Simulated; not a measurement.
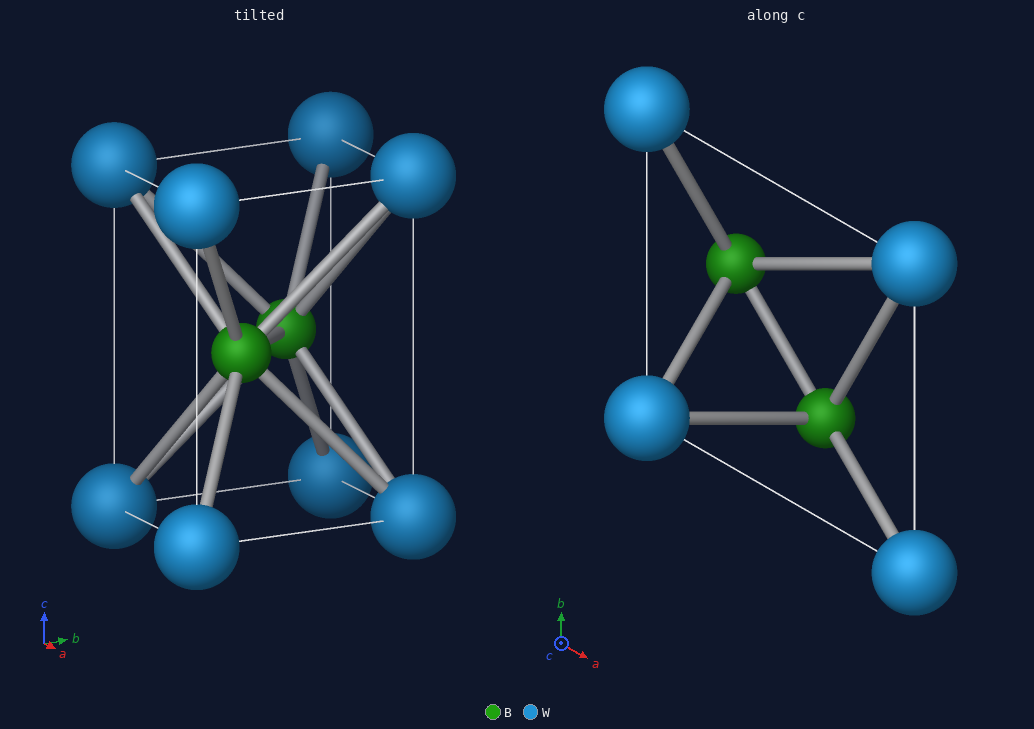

The figure gives a ball-and-stick picture of the atoms, viewed slightly off an axis and along the c axis. The edges of the conventional unit cell are marked.

B$_{2}$W, AlB₂ type, space group P6/mmm (No. 191), a = 3.020 Å, b = 3.020 Å, c = 3.366 Å, α = 90.00°, β = 90.00°, γ = 120.00°. It derives from a structure as deposited in the Crystallography Open Database. Earlier steps of the study may have refined or changed the cell and positions. A calculation with the program used it as input.

This one geometry was computed with an electronic-structure code (DFT, plane waves, PAW) at four levels of theory: PBE, PBEsol, PBE with spin-orbit coupling and r2SCAN.

> Which level gives the highest pressure at this volume, and what does that say about its equilibrium volume?

Highest: PBE (0.0 GPa) and PBE with spin-orbit coupling (0.0 GPa), which points to the largest equilibrium volume. Lowest, with the smallest volume: PBEsol (-6.7 GPa). Levels within 0.5 GPa of each other can't be told apart.

> How does the band gap change with the level of theory?

All levels give a metal.

> Collect the results in a table.

| level | cutoff (eV) | k-mesh of the run's cell | gap (eV) | pressure (GPa) |
| --- | --- | --- | --- | --- |
| PBE | 420 | 18×18×12 | metal | 0.0 |
| PBEsol | 420 | 18×18×12 | metal | -6.7 |
| PBE with spin-orbit coupling | 420 | 18×18×12 | metal | 0.0 |
| r2SCAN | 500 | 18×18×12 | metal | -4.4 |

Gaps are taken on the k-mesh, the band path or extra points of each run.

Wall time of the runs with 3 atoms in the input: PBEsol single point, 45 s; PBE single point, 45 s; PBE single point with spin-orbit coupling, 57 s; r2SCAN single point, 65 s. They ran on one thread of Arm Neoverse V1. Launch command: `dft run input.yaml --threads 1 --pin off --max-ram 2560MiB --backend cpu --events-out ev --progress --plain --runs-dir out`. The times give a sense of scale, and aren't a controlled comparison. The hosts were shared, so the times are rough. The program was a development build.
